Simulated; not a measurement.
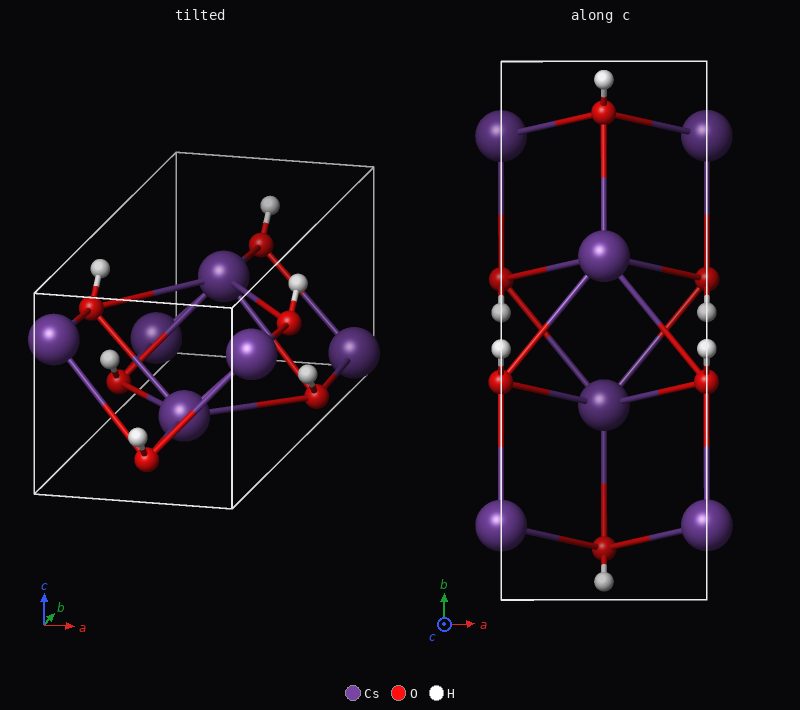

Drawn in the ball-and-stick manner and seen slightly off an axis and along the c axis. One drawn cell (a repeat of the simulation cell) is framed, with atoms on its boundary repeated.

Edges and angles: a = 4.372 Å, b = 11.444 Å, c = 4.451 Å, α = 89.99°, β = 90.03°, γ = 89.91°.

### What is the formula unit?

CsHO. The cell holds 4 Cs, 4 H, 4 O, counting shared atoms by their share.

### To which atoms is each H bonded?

Each H has one O at about 1.0 Å.

### What extended units do the bonds make?

With all bonds counted the structure is a three-dimensional framework. Leaving out the bonds to Cs, what remains is separate HO groups.

Its origin is a structure based on an entry of the Materials Project. The structure drawn was relaxed with DFT PBE+D3(BJ), scalar-relativistic, plane waves, PAW.

The PBE+D3(BJ) cell relaxation behind this (6 atoms in its input) needed 23 s of wall time on 2 threads of Arm Neoverse V2, with a peak memory of 0.46 GiB. The host was shared, and the program was a development build.
